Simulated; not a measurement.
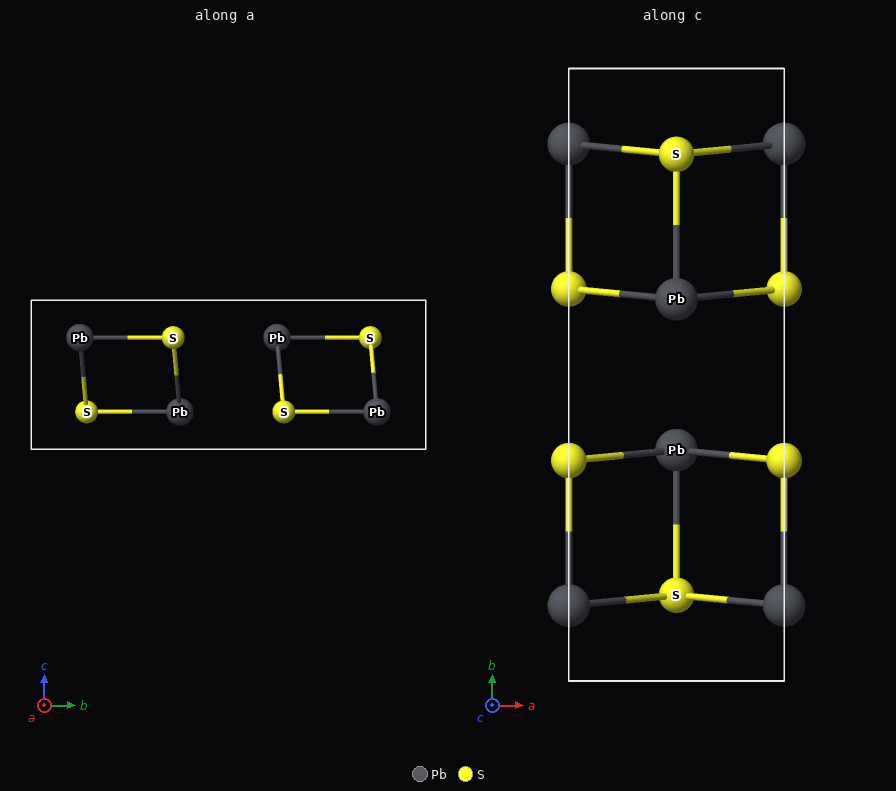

The image is a ball-and-stick drawing of a crystal, viewed along the a axis and along the c axis. The lines enclose the conventional unit cell; boundary atoms appear with their images.

PbS, space group Cmcm (No. 63), a = 3.97 Å, b = 11.30 Å, c = 4.26 Å, α = 90.00°, β = 90.00°, γ = 90.00°.

The calculation used an electronic-structure code, DFT, HSE06, plane waves, PAW, with a 420 eV plane-wave basis, k-points about 0.42 Å⁻¹ apart, no spin polarisation.

What is the electronic character?

A semiconductor at this level, with a gap of 1.34 eV, indirect; the smallest direct gap is 1.54 eV.

Would the cell expand or shrink if it could?

The computed pressure is 4.2 GPa (compressed: it would expand). The stress isn't hydrostatic: its largest component is 5.2 GPa in size.

The structure comes from a structure listed in the Materials Project. The cell was then strained or its atoms displaced on purpose. The program was used for an electronic-structure calculation on it.

At this level of theory the cell isn't at rest (compressed, at 4 GPa), so its distances can differ from those at equilibrium, the more so the softer the solid.

Cost: the HSE06 single point behind this (4 atoms in its input) took 2.3 min (wall time) on 4 threads of Arm Neoverse N1, with a peak memory of 1.8 GiB. The command was `dft run input.yaml --threads 4 --pin off --max-ram 3686MiB --backend cpu --events-out ev --progress --plain --runs-dir out`. The host was shared, so the time is rough. The program was a development build.
